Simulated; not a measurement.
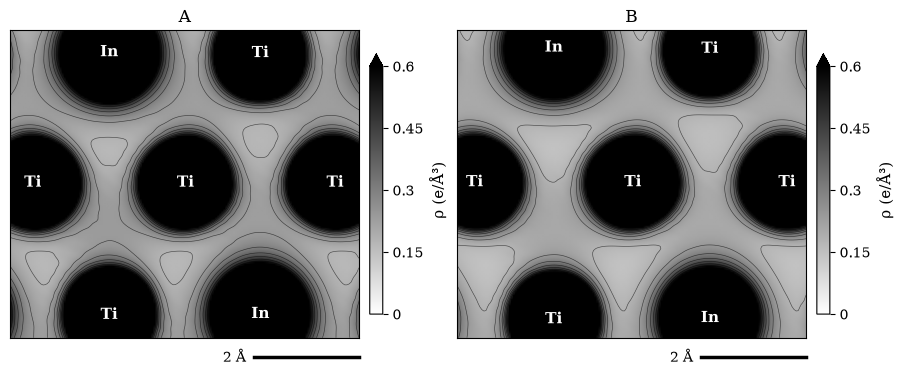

Ti3In. The valence charge density (pseudo) of two cells that differ in size, on the (001) plane of each (indices in the axes of the calculation cell), at one length scale and on one colour scale: B has 18.2 Å³ an atom and A 16.6.

Space group P6₃/mmc; a structure taken from a database or generated by program, which may or may not match a known phase; computed without spin polarisation.

Method: DFT PBE, scalar-relativistic, plane waves, PAW.

The density is the valence pseudo-density of a PAW calculation; it isn't the true density close to the nuclei.

The larger cell:

```yaml
crystal:
  lattice:
    - [5.92155, 0.00000, 0.00000]
    - [-2.96078, 5.12821, 0.00000]
    - [0.00000, 0.00000, 4.79225]
  atoms:
    - { symbol: Ti, position: [0.16448, 0.32896, 0.25000] }
    - { symbol: Ti, position: [0.67104, 0.83552, 0.25000] }
    - { symbol: Ti, position: [0.16448, 0.83552, 0.25000] }
    - { symbol: Ti, position: [0.83552, 0.67104, 0.75000] }
    - { symbol: Ti, position: [0.32896, 0.16448, 0.75000] }
    - { symbol: Ti, position: [0.83552, 0.16448, 0.75000] }
    - { symbol: In, position: [0.33333, 0.66667, 0.75000] }
    - { symbol: In, position: [0.66667, 0.33333, 0.25000] }
```

The smaller cell: a = 5.731 Å, b = 5.731 Å, c = 4.656 Å, α = 90.00°, β = 90.00°, γ = 120.00°.

### What changes from the larger cell to the smaller?

From the larger cell to the smaller, the shortest Ti–Ti contact goes from 2.92 to 2.84 Å, and the density at its midpoint from 0.19 to 0.21 e/Å³; Ti–In goes from 2.96 to 2.87 Å, and the density at its midpoint from 0.2 to 0.23 e/Å³; the pressure goes from 0.0 to 12 GPa.

Wall times with 8 atoms in the input: PBE fixed-volume relaxation, 40 s on one thread of Arm Neoverse V2; PBE single point, 4.5 min on one thread of Intel Xeon at 2.5 GHz (Skylake/Cascade Lake). Launch command: `dft run input.yaml --threads 1 --pin off --max-ram 2560MiB --backend cpu --events-out ev --progress --plain --runs-dir out`. The times give a sense of scale, and aren't a controlled comparison. The hosts were shared, so the times are rough. The program was a development build.
